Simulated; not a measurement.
Cd₂TeSe (space group P-4m2, No. 115): the input geometry of an electronic-structure calculation (not necessarily at equilibrium).

Space group P-4m2 (No. 115). a = 4.500 Å, b = 4.500 Å, c = 6.326 Å, α = 90.00°, β = 90.00°, γ = 90.00°
```
atom  site  symmetry       x       y       z
  Cd    2g      2mm.  0.5000  0.0000  0.7677
  Te    1d      -4m2  0.0000  0.0000  0.5000
  Se    1b      -4m2  0.5000  0.5000  0.0000
```

Describe how the polyhedra about Cd are linked (bonds: Cd–Se below 3 Å and Cd–Te below 3.2 Å).

Cd: CdTe2Se2 tetrahedron, sharing corners with twelve neighbours.

They form a three-dimensional framework of corner-sharing tetrahedra.

Centre to centre across a shared corner: 4.33 to 4.65 Å.

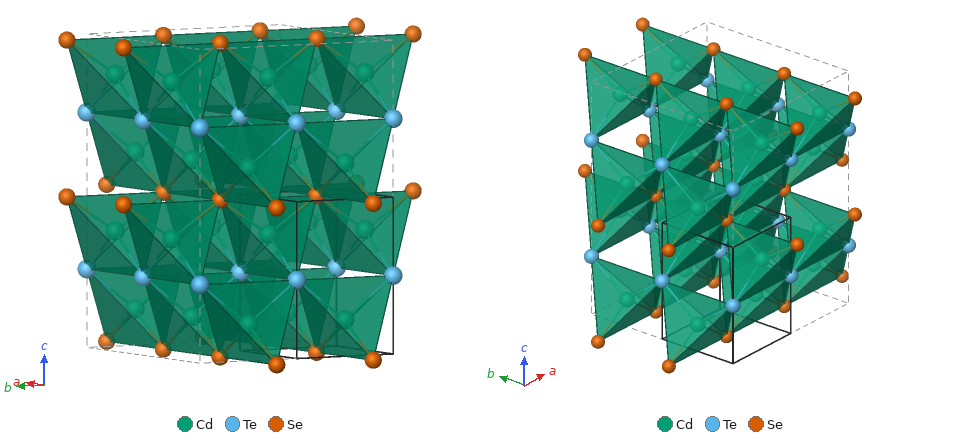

Polyhedra are drawn about Cd (bonds: Cd–Se below 3 Å and Cd–Te below 3.2 Å); other atoms are plain spheres. Two views of the same piece.

Timing: the LDA single point behind this (4 atoms in its input) took 30 s (wall time) on one thread (processor not recorded). The program was a development build.
